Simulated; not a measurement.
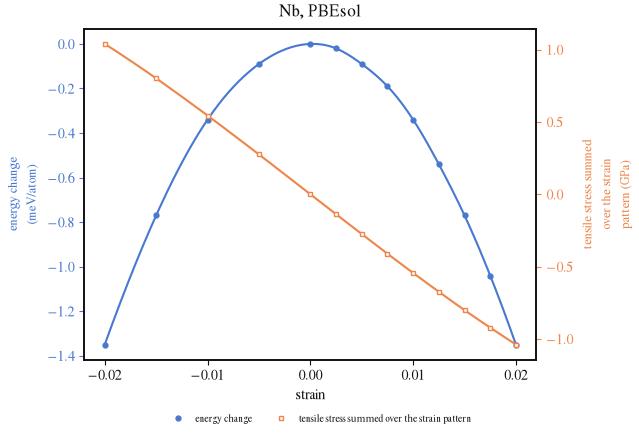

The picture above shows the energy change and tensile stress summed over the strain pattern against strain for Nb, space group Fm-3m (No. 225).

Cell as given: a = 2.991 Å, b = 2.991 Å, c = 2.991 Å, α = 60.00°, β = 60.00°, γ = 60.00°; 1 atom.

Computed with an electronic-structure code: homogeneous strain of a crystal along one Voigt pattern with engineering shear, fractional coordinates fixed, by plane-wave density functional theory with PAW datasets, free energies less that of the undisturbed cell; scalar-relativistic. Level: PBEsol, no spin polarisation.

```csv
setting,value
wave cutoff,420 eV
k mesh,20×20×20
occupations,Gaussian
smearing width,0.15 eV
k shift,"(0, 0, 0) (mesh steps)"
start,as given
strain pattern,"(0, 0, 0, 0, 1, 0) (xx yy zz yz xz xy with engineering shear)"
```

The points at strain −0.015, −0.005, 0.01 and 0.02 follow from computed ones by symmetry.

The numbers behind the figure:

| strain | energy change (meV/atom) | tensile stress summed over the strain pattern (GPa) |
| --- | --- | --- |
| −0.0200 | −1.35 | 1.039 |
| −0.0150 | −0.77 | 0.801 |
| −0.0100 | −0.34 | 0.544 |
| −0.0050 | −0.09 | 0.275 |
| 0.0000 | 0.00 | 0.000 |
| 0.0025 | −0.02 | −0.138 |
| 0.0050 | −0.09 | −0.275 |
| 0.0075 | −0.19 | −0.411 |
| 0.0100 | −0.34 | −0.544 |
| 0.0125 | −0.54 | −0.674 |
| 0.0150 | −0.77 | −0.801 |
| 0.0175 | −1.04 | −0.922 |
| 0.0200 | −1.35 | −1.039 |

Note: reference crystal is not relaxed.

Run times: 9 of the runs behind this (PBEsol single point) needed 4.8 to 21 s of wall time each (median 15 s), on one thread of Arm Neoverse V1. Launch command: `dft run input.yaml --threads 1 --pin off --max-ram 2560MiB --backend cpu --events-out ev --progress --plain --runs-dir out`. The hosts were shared with other jobs. The program was a development build.
